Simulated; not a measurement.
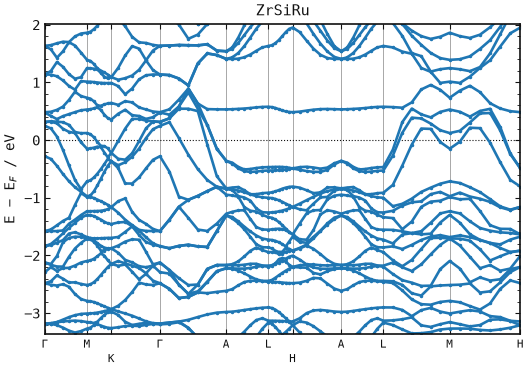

Band structure. Energies are counted from the Fermi level. The path runs straight from each named point to the next.

> What lattice type does the k path imply?

A hexagonal (primitive) lattice: the path Γ–M–K–Γ–A–L–H–A–L–M–H runs through the special points of its Brillouin zone.

This input was run:

```
crystal:
  lattice:
    - [3.388713, 5.869422, 0.0]
    - [-3.388713, 5.869422, 0.0]
    - [0.0, 0.0, 3.723133]
  atoms:
    - { symbol: Ru, position: [0.248, 0.752, 0.0] }
    - { symbol: Ru, position: [0.752, 0.0, 0.0] }
    - { symbol: Ru, position: [0.0, 0.248, 0.0] }
    - { symbol: Zr, position: [0.58, 0.42, 0.5] }
    - { symbol: Zr, position: [0.42, 0.0, 0.5] }
    - { symbol: Zr, position: [0.0, 0.58, 0.5] }
    - { symbol: Si, position: [0.0, 0.0, 0.5] }
    - { symbol: Si, position: [0.3333, 0.3334, 0.0] }
    - { symbol: Si, position: [0.6667, 0.6666, 0.0] }
  symmetry: { tolerance: 0.0003 }
kpoints:
  mp_grid: { grid: [6, 6, 9], shift: [0, 0, 0] }
  band_path:
    path:
      - [0.0, 0.0, 0.0]
      - [0.49999998, 0.50000001, 0.0]
      - [0.33333332, 0.66666669, 0.0]
      - [0.0, 0.0, 0.0]
      - [0.0, 0.0, 0.5]
      - [0.49999998, 0.50000001, 0.5]
      - [0.33333332, 0.66666669, 0.5]
      - [0.0, 0.0, 0.5]
      - [0.49999998, 0.50000001, 0.5]
      - [0.49999998, 0.50000001, 0.0]
      - [0.33333332, 0.66666669, 0.5]
    npoints: 7
magnetization:
  spin_polarized: false
scf:
  occupations: { method: fermi_dirac }
  lower_state_search: "off"
  max_iter: 200
hamiltonian:
  pseudopotentials: { kind: paw }
  xc: pbe
basis:
  ecutwfc: 420
  fft_grid_basis: typed
output:
  forces: true
  stress: true
  eigenvalues: true
  bader: true
  populations: true
  elf: true
  write_potential: true
  volumetric_format: npy
  dos:
    e_range: [-12, 8]
    de: 0.05
    projected: { site_lists: { Ru: [Ru], Si: [Si], Zr: [Zr] } }
checkpoint:
  read: saved_state
```

Run as:
```bash
dft run input.yaml --threads 1 --pin off --max-ram 2560MiB --backend cpu --events-out ev --progress --plain --runs-dir out
```

> Does this material conduct, going by its bands?

A metal: 4 bands cross the Fermi level along this path.

> Which levels at M lie nearest to the Fermi level?

At M the nearest levels lie 0.15 eV below and 0.12 eV above the Fermi level.

The atoms aren't at rest in this cell (largest force 0.5 eV/Å), so the relaxed material can differ.

Run time: the run behind this (9 atoms in its input) took 2.2 min of wall time on one thread of Arm Neoverse V2. The host was shared, so the time is rough. The program was a development build.
